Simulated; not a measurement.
Structure data:

```
Sn Pd
1.0
     6.44396    0.00000    0.00000
     0.00000   11.43340    0.00000
     0.00000    0.00000    6.39883
Sn Pd
16 4
Direct
  0.83171 0.87416 0.33031
  0.66829 0.62584 0.33031
  0.33171 0.62584 0.66969
  0.16829 0.87416 0.66969
  0.16829 0.62584 0.16969
  0.33171 0.87416 0.16969
  0.66829 0.87416 0.83031
  0.83171 0.62584 0.83031
  0.33171 0.37416 0.33031
  0.16829 0.12584 0.33031
  0.83171 0.12584 0.66969
  0.66829 0.37416 0.66969
  0.66829 0.12584 0.16969
  0.83171 0.37416 0.16969
  0.16829 0.37416 0.83031
  0.33171 0.12584 0.83031
  0.00000 0.50000 0.50000
  0.50000 0.50000 0.00000
  0.50000 0.00000 0.50000
  0.00000 0.00000 0.00000
```

Characterise the structure given above.

Answer. The stoichiometry is Sn₄Pd. Space group Ccce (No. 68), lattice base-centred orthorhombic. Cell content: 16 Sn, 4 Pd, that is 4 formula units.

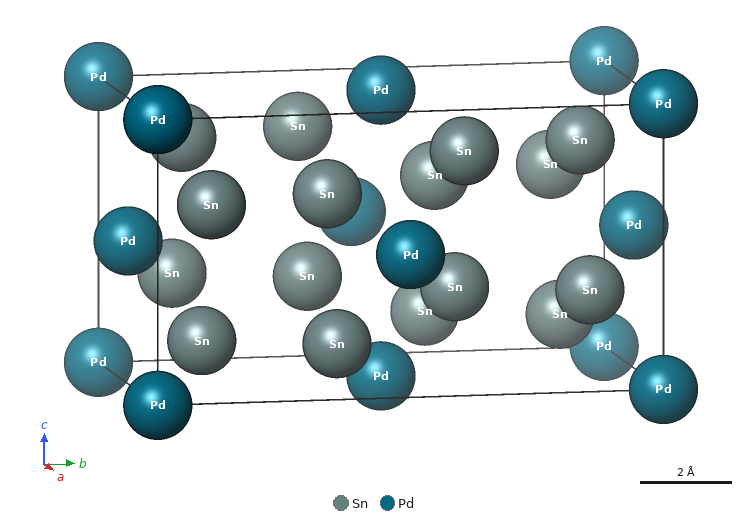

Structure drawing (spheres-only), viewed slightly off an axis. Atoms at the boundary of the conventional unit cell (the box) are drawn once for each face, edge or corner they touch. Colours: tin teal, palladium blue.

The structure comes from a structure as deposited in the Crystallography Open Database. It is drawn as it came out of a relaxation with the program, DFT PBEsol, scalar-relativistic, plane waves, PAW.

Run time: the PBEsol cell relaxation behind this (10 atoms in its input) needed 3.5 min of wall time on 2 threads of Arm Neoverse V1, with a peak memory of 1.1 GiB. Launch command: `dft run input.yaml --threads 2 --pin off --max-ram 5120MiB --backend cpu --events-out ev --progress --plain --runs-dir out`. The host was shared, so the time is rough. The program was a development build.
